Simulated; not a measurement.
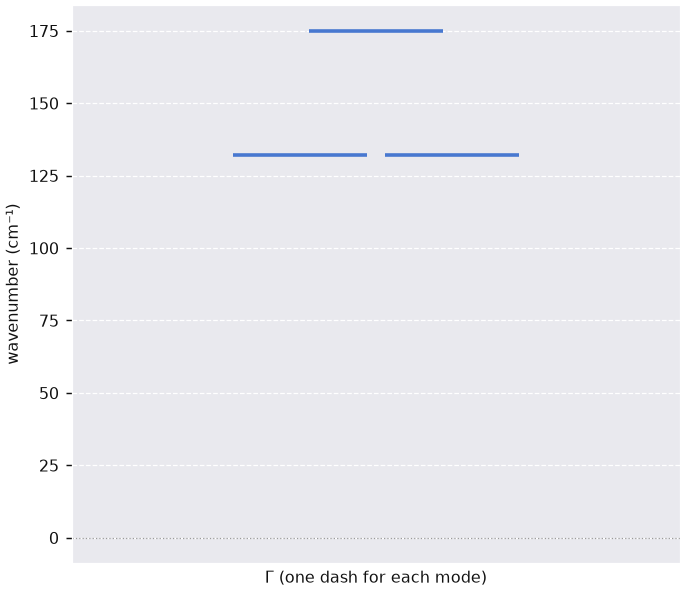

Plotted: zone-centre optical phonon frequencies (the three acoustic modes are left out).

Method: harmonic phonon frequencies at the zone centre with atoms at rest in the given cell, without the long-range term of polar modes, the three translations left out, imaginary frequencies are negative; plane waves with PAW datasets, Γ-centred k mesh. Level: LDA, no spin polarisation.

For which of these solids was it computed?
A. TiRh₃, Pm-3m (No. 221), 13.4 Å³/atom
B. HgPd, P4/mmm (No. 123), 16.4 Å³/atom
C. Sc₂BC₂, I4/mmm (No. 139), 11.2 Å³/atom

B, HgPd: modes from 132.2 to 175.1 cm⁻¹. The others give: TiRh₃, modes from 173.8 to 230.9 cm⁻¹; Sc₂BC₂, modes from 214.9 to 1347.1 cm⁻¹.

For HgPd, limits of the calculation: metal sensitive to the k mesh.

For Sc₂BC₂, limits of the calculation: metal sensitive to the k mesh.

For TiRh₃, limits of the calculation: metal sensitive to the k mesh.

Timing: of two of the runs behind this (LDA phonon), the shorter took 1.8 min of wall time and the longer 4.8 min, on one thread of Arm Neoverse V2. The hosts were shared, and the program was a development build.
